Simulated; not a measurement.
System: a slab of MoTe₂, 6 atoms in the cell.

```cif
data_structure
_symmetry_space_group_name_H-M 'P 1'
_symmetry_Int_Tables_number 1
_cell_length_a 3.5604
_cell_length_b 3.5604
_cell_length_c 24.8113
_cell_angle_alpha 90.000
_cell_angle_beta 90.000
_cell_angle_gamma 120.000
_cell_volume 272.38
loop_
_atom_site_label
_atom_site_type_symbol
_atom_site_fract_x
_atom_site_fract_y
_atom_site_fract_z
_atom_site_occupancy
Te1 Te 0.33333 0.66667 0.22364 1
Te2 Te 0.66667 0.33333 0.92063 1
Te3 Te 0.66667 0.33333 0.77636 1
Te4 Te 0.33333 0.66667 0.07937 1
Mo1 Mo 0.66667 0.33333 0.15154 1
Mo2 Mo 0.33333 0.66667 0.84846 1
```

Level of theory: r2SCAN, built-in PAW, no spin polarisation, no spin-orbit coupling, 9×9×2 k mesh, 500 eV cutoff, Fermi-Dirac smearing of 0.05 eV.

What does the calculation give for the electronic structure? The path is Γ–M–K–Γ.

The material is gapped. The gap along this path is 1.10 eV and direct: both edges lie at K. The top valence level at K is a single band, not degenerate (spin aside). The next level lies only 0.05 eV lower. The top valence band spans 0.9 eV and the lowest conduction band 2.0 eV. The direct gaps are 1.10 eV at K, 1.90 eV at M and 3.27 eV at Γ.

Spin-orbit coupling is left out, which matters for Te and Mo. The PAW data sets were made with another functional. The spacing between the layers, which shifts such gaps, was taken as given. LDA, GGA and most meta-GGA functionals understate gaps.

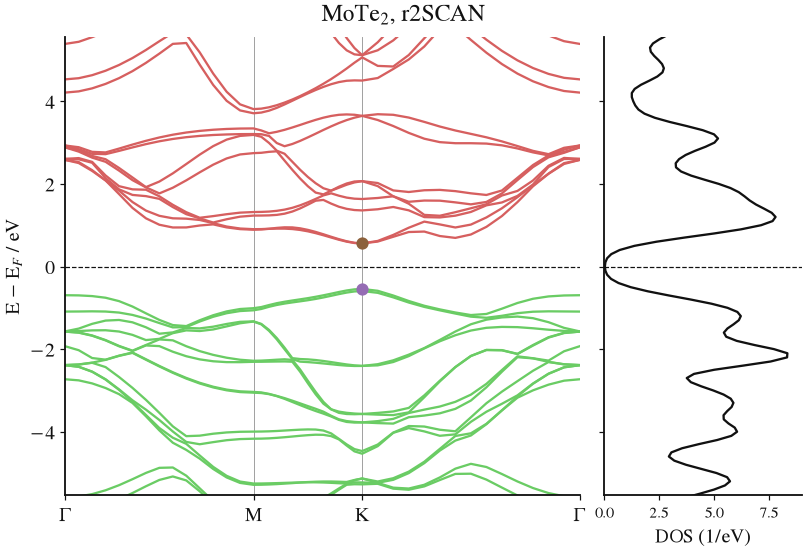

Band structure and density of states. Energies are counted from the Fermi level. The DOS curve is built from the levels of the k mesh with Gaussians 0.55 eV wide, which also blur the band edges; ripples of that width can come from the mesh.

Timing: a run of the r2SCAN band structure behind this (6 atoms in its input) took 2.3 min of wall time on one thread of Intel Xeon at 2.3 GHz, with a peak memory of 1.9 GiB. Command: `dft run input.yaml --threads 1 --pin off --max-ram 3584MiB --backend cpu --events-out ev --progress --plain --runs-dir out`. The host was shared with other jobs. The program was a development build.
